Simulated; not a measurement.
Si₆W (slab)

Input

```
crystal:
  lattice:
    - [3.8417168285, 0.0, 0.0]
    - [0.0, 3.8417168285, 0.0]
    - [0.0, 0.0, 25.7912600521]
  atoms:
    - { symbol: Si, position: [0.0, 0.5, 0.3295690084] }
    - { symbol: Si, position: [0.0, 0.0, 0.3822322752] }
    - { symbol: Si, position: [0.5, 0.0, 0.4348955421] }
    - { symbol: Si, position: [0.5, 0.5, 0.4872505114] }
    - { symbol: Si, position: [0.0, 0.5, 0.5400001596] }
    - { symbol: Si, position: [0.0, 0.0, 0.5916358883] }
    - { symbol: W, position: [0.0, 0.1666666667, 0.6947716015], spin: 4.0 }
basis:
  ecutwfc: 420
kpoints:
  mp_grid: { grid: [8, 8, 1] }
hamiltonian:
  xc: pbesol
scf:
  occupations: { method: gaussian, width: 0.05 }
output:
  forces: true
  eigenvalues: true
  populations: true
  write_density: true
  write_potential: true
  elf: true
  volumetric_format: npy
magnetization:
  spin_polarized: true
relax:
  adjacent_minimum: "off"
  f_tol: 0.02
  max_steps: 25
  constraints: [{ sites: [0, 1, 2, 3, 4, 5] }, { site: 6, fix: xy }]
efield:
  axis: 3
  dipole_correction: true
  ramp_width: 0.04
```

Run with:

```sh
dft run input.yaml --threads 1 --pin off --max-ram 2560MiB --backend cpu --events-out ev --progress --plain --runs-dir out
```

The fields are those of the run's last geometry, not of the input's.

Spin-polarised.

Computed with DFT PBEsol, scalar-relativistic, plane waves, PAW.

In a PAW calculation such maps are meaningful between the atoms, not at the nuclei.

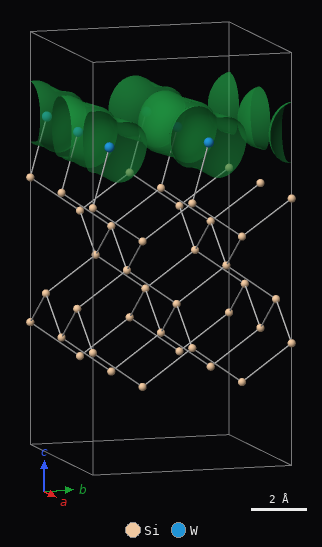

Figure 1. Isosurfaces of the spin density at +0.08 (green) and −0.08 e/Å³ (red), seen slightly off an axis. Sticks mark near contacts.

Which atoms carry the moments, and with what signs?

The largest spin moments sit on W: +1.8 μB in one cell of 7 atoms: with much of the spin spread outside that site. The cell of the calculation (7 atoms) carries 3.5 μB of net spin moment. Only one sign reaches the isovalue.

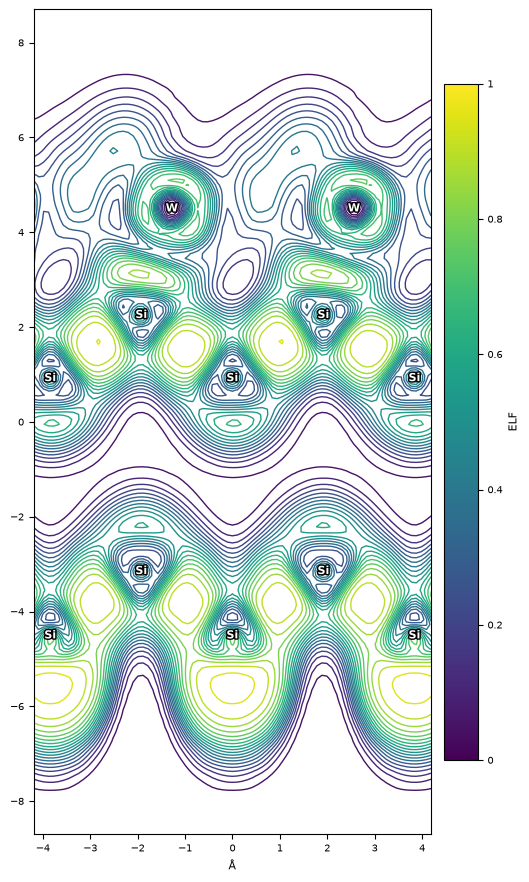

Figure 2. Electron localisation function on the (100) plane of the calculation cell, a cut from vacuum to vacuum.

Describe what can be read from this map.

Atoms in the plane: Si and W.
Si–W (2.33 Å): the ELF peaks at about 0.85 in the valence shell of Si, 0.8 Å from its nucleus, and is about 0.60 at the midpoint.
Si–Si (2.34 Å): the ELF peaks at about 0.95 between the atoms.
The ELF also peaks beside Si, away from the bonds: non-bonding electrons, paired or unpaired.
The features right at W lie inside the PAW spheres, where the map follows smoothed inner orbitals and isn't to be read closely.

Does the calculation make it a metal, or give it a gap?

It is gapless in this calculation (a metal or semimetal).

Timing: the PBEsol relaxation behind this (7 atoms in its input) took 13 min of wall time on one thread of Intel Xeon at 2.5 GHz (Skylake/Cascade Lake), with a peak memory of 0.83 GiB. The host was shared, so the time is rough. The program was a development build.
